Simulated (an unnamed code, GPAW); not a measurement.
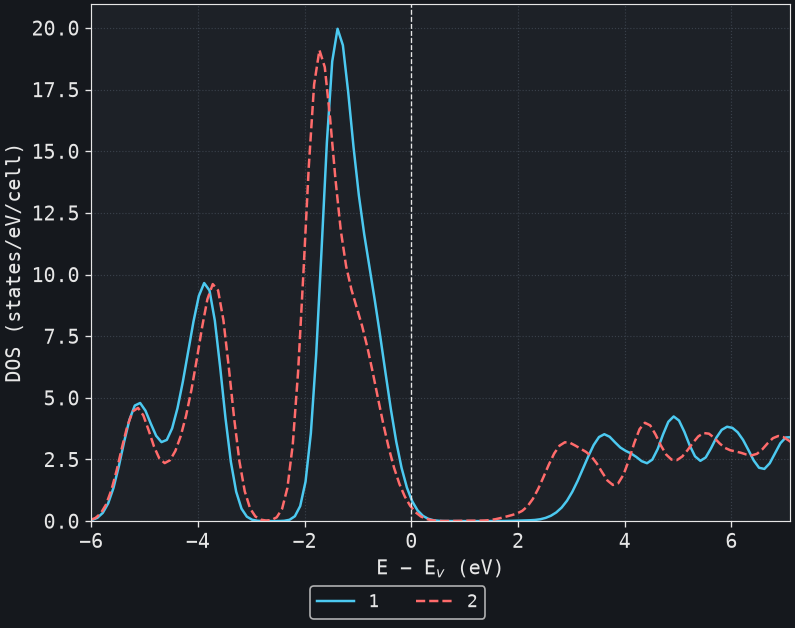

Total densities of states of wurtzite CuI, space group P6_3mc, 4 atoms in the cell (a = 4.310 Å, c = 7.090 Å (hexagonal axes)), by two methods on the same cell. The DOS curves are built from the levels of the k mesh with Gaussians 0.55 eV wide, which also blur the band edges; ripples of that width can come from the mesh. Each is counted from its own valence-band top.

### Which curve is which? The methods: TB-mBJ (GPAW), PBE (unnamed code).

1 is TB-mBJ (GPAW); 2 is PBE (unnamed code). TB-mBJ (GPAW) gives a gap of 2.15 eV and PBE (unnamed code) gives a gap of 1.10 eV.

Settings. TB-mBJ (GPAW): GPAW PAW data sets for LDA (gpaw-data 1.2.1), no spin polarisation, no spin-orbit coupling, 6×6×4 k mesh, 600 eV cutoff, Fermi-Dirac smearing of 0.05 eV (GPAW 26.7.0). PBE (unnamed code): unnamed-code PAW, no spin polarisation, no spin-orbit coupling, 7×7×4 k mesh, 420 eV cutoff, Fermi-Dirac smearing of 0.05 eV (unnamed code).

Gaps are the smallest over all k points computed. The two runs differ in program as well. Spin-orbit coupling is left out, which matters for I. The usual form of CuI is zincblende. LDA, GGA and most meta-GGA functionals understate gaps. TB-mBJ (GPAW): the PAW data sets were made with another functional. TB-mBJ (GPAW): this is a model potential built to give gaps, with no total energy.

Wall-clock times with 4 atoms in the input: PBE band structure in the unnamed code, 25 s on 2 threads of Intel Xeon at 2.7 GHz. The hosts were shared, so the times are rough. The unnamed code was a development build.
